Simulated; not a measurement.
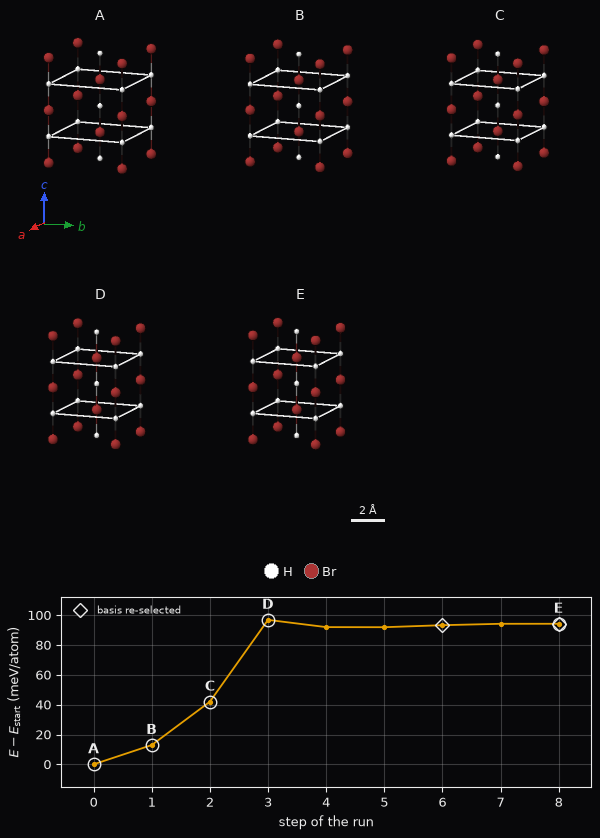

Frames of a relaxation of crystalline HBr (set up in I4/mmm), marked on the history of the run. A ball-and-stick model of the conventional cell (2 times the calculation's cell), seen slightly off an axis. Lengths and directions refer to the drawn axes.

Case: relaxed at 8 GPa.

Computed with DFT LDA, scalar-relativistic, plane waves, PAW. (plane-wave cutoff 420 eV; k-point mesh 10 × 10 × 10; occupations fixed; target pressure 8 GPa; no spin polarisation; cell and atoms relaxed; force threshold 0.001 eV/Å; at most 60 steps)

Question: What happens along the run?

Answer: Over 6 accepted moves (8 points after the start) the energy rises by 94.2 meV per atom. With the target pressure of 8 GPa, the enthalpy E + pV changes by −183 meV per atom. All forces vanish by symmetry, so only the cell relaxes. Pressure: 0.00 GPa at the start and 8.00 GPa at the end. At 2 points the geometry stayed and the basis and grid were re-selected for the new cell (energy shift of 1.4 meV per atom at most each time). No atom moves by more than 0.005 Å relative to the cell. The drawn cell changes as follows: a = b 4.891 → 4.177 Å (−14.6 %), c 3.332 → 3.295 Å (−1.1 %); the volume changes by −27.9 %. Near-neighbour distances that change, for instance: Br–H 1.666 → 1.647 Å. The space group stays I4/mmm (No. 139). Energy changes below include the shifts from bases selected anew. From step 0 to 1: volume −11.3 %, energy +12.9 meV per atom. From step 1 to 2: volume −10.2 %, energy +29.1 meV per atom. From step 2 to 3: volume −9.9 %, energy +54.9 meV per atom. From step 3 to 8: volume +0.5 %, energy −2.6 meV per atom.

```
step  E − E(0), meV/atom  pressure, GPa  volume, Å³/atom                      note
   0                0.00           0.00           19.930                          
   1               12.94           3.08           17.681                          
   2               41.99           5.70           15.877                          
   3               96.85           8.86           14.303                          
   4               91.99           8.04           14.389                          
   5               91.93           8.00           14.390                          
   6               93.28           7.96           14.390  same geometry, new basis
   7               94.22           8.00           14.371                          
   8               94.23           8.00           14.371  same geometry, new basis
```

Run time: the LDA cell relaxation behind this (2 atoms in its input) took 24 s on one thread of Arm Neoverse V2, with a peak memory of 0.35 GiB. Command: `dft run input.yaml --threads 1 --pin off --max-ram 3072MiB --backend cpu --events-out ev --progress --plain --runs-dir out`. The host was shared, so the time is rough. The program was a development build.
